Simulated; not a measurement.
In16O23 (cell charge +2, with a compensating background) (cell with a defect)

```yaml
crystal:
  lattice:
    - [-5.57523, -3.21886, 4.91903]
    - [5.57523, -3.21886, 4.91903]
    - [0.00000, 6.43773, 4.91903]
  atoms:
    - { symbol: In, position: [0.64040, 0.64003, 0.64381] }
    - { symbol: In, position: [0.14040, 0.14185, 0.64256] }
    - { symbol: In, position: [0.14194, 0.65254, 0.13628] }
    - { symbol: In, position: [0.64558, 0.13427, 0.12753] }
    - { symbol: In, position: [0.86312, 0.84721, 0.85743] }
    - { symbol: In, position: [0.35689, 0.35792, 0.85897] }
    - { symbol: In, position: [0.35559, 0.85967, 0.35905] }
    - { symbol: In, position: [0.87180, 0.36542, 0.35376] }
    - { symbol: In, position: [0.33153, 0.36589, 0.34664] }
    - { symbol: In, position: [0.85546, 0.85741, 0.35983] }
    - { symbol: In, position: [0.86098, 0.36248, 0.86315] }
    - { symbol: In, position: [0.35898, 0.85626, 0.85398] }
    - { symbol: In, position: [0.13632, 0.13724, 0.13845] }
    - { symbol: In, position: [0.63956, 0.64237, 0.14392] }
    - { symbol: In, position: [0.65270, 0.13382, 0.66783] }
    - { symbol: In, position: [0.14543, 0.64347, 0.64044] }
    - { symbol: O, position: [0.09996, 0.75032, 0.39601] }
    - { symbol: O, position: [0.10414, 0.24989, 0.89530] }
    - { symbol: O, position: [0.60342, 0.74941, 0.89941] }
    - { symbol: O, position: [0.24895, 0.39645, 0.59624] }
    - { symbol: O, position: [0.74957, 0.89668, 0.60315] }
    - { symbol: O, position: [0.74149, 0.39106, 0.11201] }
    - { symbol: O, position: [0.25167, 0.90037, 0.10009] }
    - { symbol: O, position: [0.39628, 0.60299, 0.24984] }
    - { symbol: O, position: [0.88727, 0.10864, 0.25775] }
    - { symbol: O, position: [0.89935, 0.59934, 0.74778] }
    - { symbol: O, position: [0.40314, 0.10332, 0.75053] }
    - { symbol: O, position: [0.39869, 0.74985, 0.60075] }
    - { symbol: O, position: [0.89028, 0.24981, 0.59480] }
    - { symbol: O, position: [0.89385, 0.74987, 0.10552] }
    - { symbol: O, position: [0.40448, 0.24990, 0.10913] }
    - { symbol: O, position: [0.60314, 0.39182, 0.74929] }
    - { symbol: O, position: [0.10390, 0.89811, 0.74861] }
    - { symbol: O, position: [0.09986, 0.40147, 0.22972] }
    - { symbol: O, position: [0.60050, 0.90588, 0.25714] }
    - { symbol: O, position: [0.74228, 0.59385, 0.39889] }
    - { symbol: O, position: [0.25016, 0.10790, 0.39632] }
    - { symbol: O, position: [0.25078, 0.60163, 0.89551] }
    - { symbol: O, position: [0.76970, 0.09826, 0.89944] }
```

The program warned that a starting moment wasn't kept; spin-polarised, but the moments vanished.

These are results of DFT PBE, scalar-relativistic, plane waves, PAW, not measurements.

In a PAW calculation such maps are meaningful between the atoms, not at the nuclei.

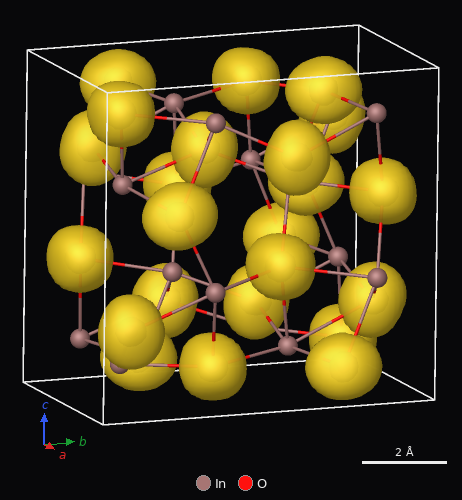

Figure 1. Isosurface of the electron localisation function at 0.7 (yellow), seen slightly off an axis. Only the valence region is drawn (cores and ρ < 0.01 e/Å³ removed). Sticks mark near contacts.

Identify the bonds, lone pairs and shells in this picture.

At this value the surface marks out 23 regions wrapped around O (the valence shell of each), counted in one cell of 39 atoms. Any copies at cell faces, edges or corners count once.


In–O (2.08 Å): the ELF peaks at about 0.80 in the valence shell of O, 0.6 Å from its nucleus, and is about 0.15 at the midpoint: no shared electron pair shows on this line. In–O (2.13 Å): the ELF peaks at about 0.80 in the valence shell of O, 0.6 Å from its nucleus, and is about 0.15 at the midpoint; no shared electron pair shows on this line.

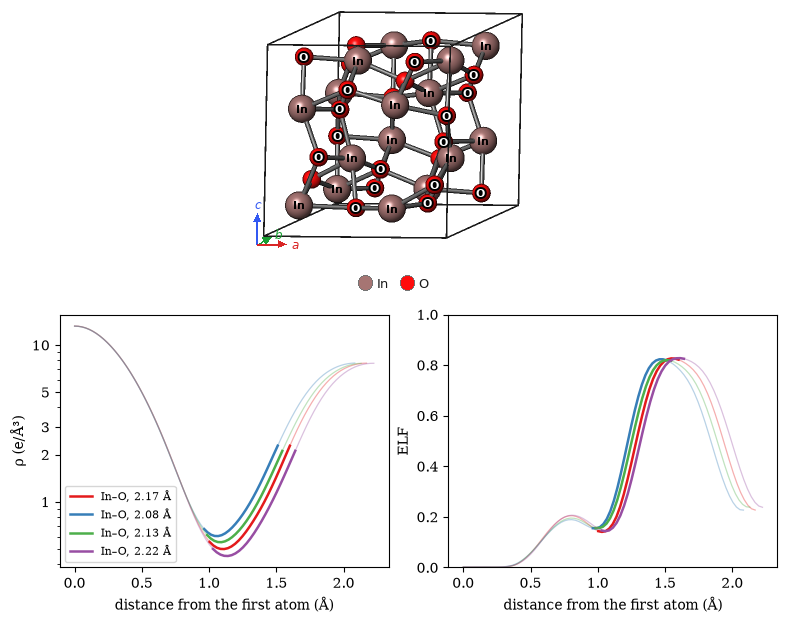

Figure 2. Valence electron density and electron localisation function along straight lines between neighbouring atoms. Thin, pale parts lie inside the atomic spheres. The structure is drawn too.

What can be read from the curves?

In–O (2.17 Å): ρ at the midpoint is about 0.5 e/Å³; the ELF peaks at about 0.85 in the valence shell of O, 0.6 Å from its nucleus, and is about 0.15 at the midpoint: no shared electron pair shows on this line.
In–O (2.08 Å): ρ is about 0.6 e/Å³ halfway; the ELF peaks at about 0.80 in the valence shell of O, 0.6 Å from its nucleus, and is about 0.15 at the midpoint: no shared electron pair shows on this line.
In–O (2.13 Å): ρ is about 0.55 e/Å³ halfway; the ELF peaks at about 0.80 in the valence shell of O, 0.6 Å from its nucleus, and is about 0.15 at the midpoint (no localised pair shows between them).
In–O (2.22 Å): the density is about 0.45 e/Å³ at the midpoint; the ELF peaks at about 0.85 in the valence shell of O, 0.6 Å from its nucleus, and is about 0.15 at the midpoint (no localised pair shows between them).

Does the calculation make it a metal, or give it a gap?

It is gapped, with a Kohn–Sham gap of 1.9 eV at the computed k-points (the band edges may lie off the mesh, which would make the gap smaller).

The PBE relaxation behind this (39 atoms in its input) took 1.8 min on 8 threads of Arm Neoverse V2, with a peak memory of 4.1 GiB. Launch command: `dft run input.yaml --threads 8 --pin off --max-ram 16384MiB --backend cpu --events-out ev --progress --plain --runs-dir out`. The host was shared, so the time is rough. The program was a development build.
